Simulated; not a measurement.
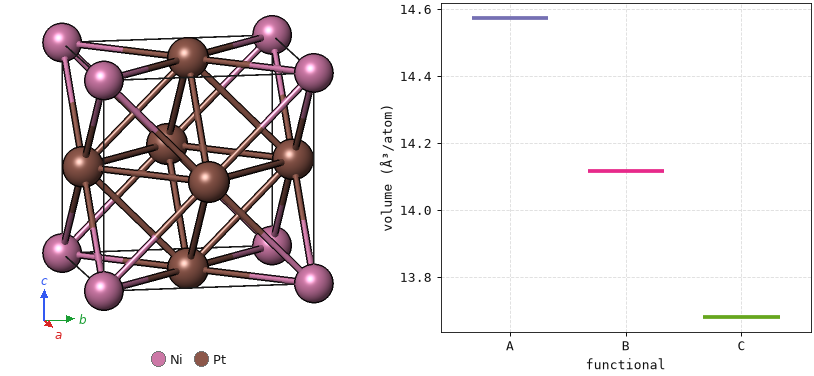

The figure shows the volume by functional for NiPt₃, space group Pm-3m (No. 221). The labels are replaced by letters. In alphabetical order the cases are: LDA; PBE; PBE+D3(BJ). The conventional cell is drawn beside the plot.

Cell as given: a = 3.855 Å, b = 3.855 Å, c = 3.855 Å, α = 90.00°, β = 90.00°, γ = 90.00°; 4 atoms.

Calculation: volume and cell lengths of one structure relaxed by several density functionals; plane waves with PAW datasets, Γ-centred k mesh. All runs: collinear spin. The state reached is ferromagnetic.

```json
{"setting": "occupations", "value": "Gaussian"}
{"setting": "smearing width", "value": "0.1 eV"}
```

The space group named is that of the starting cell.

### Which letter stands for which functional?

A: PBE (14.6 Å³/atom); B: PBE+D3(BJ) (14.1 Å³/atom); C: LDA (13.7 Å³/atom).

Time and hardware: 3 of the runs behind this (inputs of 4 atoms) took 70 s to 2.9 min of wall time each, on 1 to 2 threads of Arm Neoverse V1 or Arm Neoverse V2. The hosts were shared, and the program was a development build.
